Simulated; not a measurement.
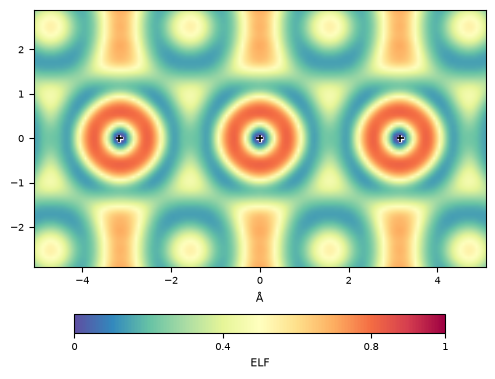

The ELF on a plane through atoms (crosses mark nuclei in the plane).

Method: DFT PBE, scalar-relativistic, plane waves, PAW.

Candidates:
A. In$_{16}$CuP$_{16}$ (cell with a defect), a = 10.32 Å, b = 10.32 Å, c = 10.32 Å, α = 109.47°, β = 109.47°, γ = 109.47°. Spin-polarised.
B. TiSi$_{2}$, a = 3.55 Å, b = 13.56 Å, c = 3.58 Å, α = 90.00°, β = 90.00°, γ = 90.00°. Space group Cmcm; a structure from a database of computed crystals, not necessarily the ambient phase; computed without spin polarisation.
C. Zr, a = 3.16 Å, b = 3.16 Å, c = 5.08 Å, α = 90.00°, β = 90.00°, γ = 120.00°. Space group P6₃/mmc; changed on purpose from its base cell (volume × 0.94, shape and atoms relaxed); computed pressure about 6 GPa in this cell.

### Which system is this?

Candidate C: Zr on the (100) plane of the conventional cell, which holds Zr.

Run times: 3 timed runs behind this (inputs of 2 to 33 atoms) took 18 s to 5 min of wall time each, on 1 to 4 threads of Arm Neoverse V1 or Arm Neoverse V2. The hosts were shared, and the program was a development build.
